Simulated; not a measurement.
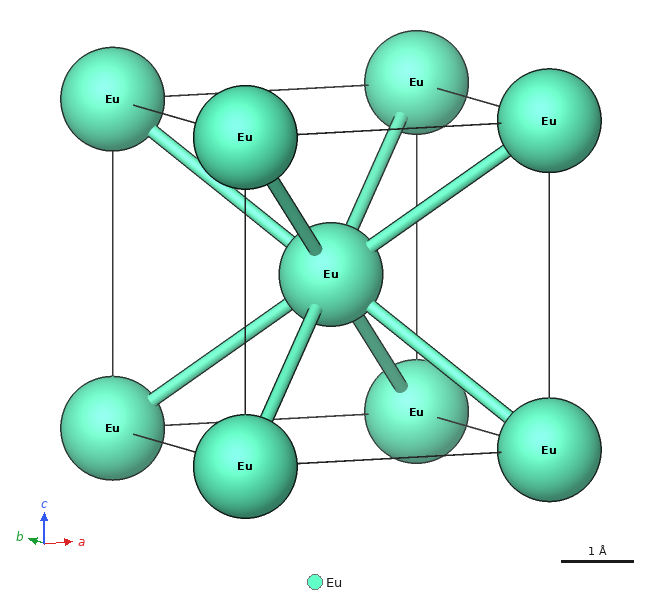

The crystal in a ball-and-stick representation, seen slightly off an axis. Atoms at the boundary of the conventional unit cell (the box) are drawn once for each face, edge or corner they touch.

Cell constants: a = 4.640 Å, b = 4.640 Å, c = 4.640 Å, α = 90.00°, β = 90.00°, γ = 90.00°.

Bonds shown: Eu–Eu up to 4.50 Å (cut-off distances).

> How many atoms make up the cell?

2 (europium), counting shared atoms by their share.

> What is the name of this structure type?

Body-centred cubic (W type).

> Describe the bonded network.

The bonds build a three-dimensional framework.

The structure was taken from a measured structure from the Crystallography Open Database. The cell was then strained or its atoms displaced on purpose. It was the input of a calculation with the program.

Cost: the run behind this took 10 s of wall time on one thread (processor not recorded). The program was a development build.
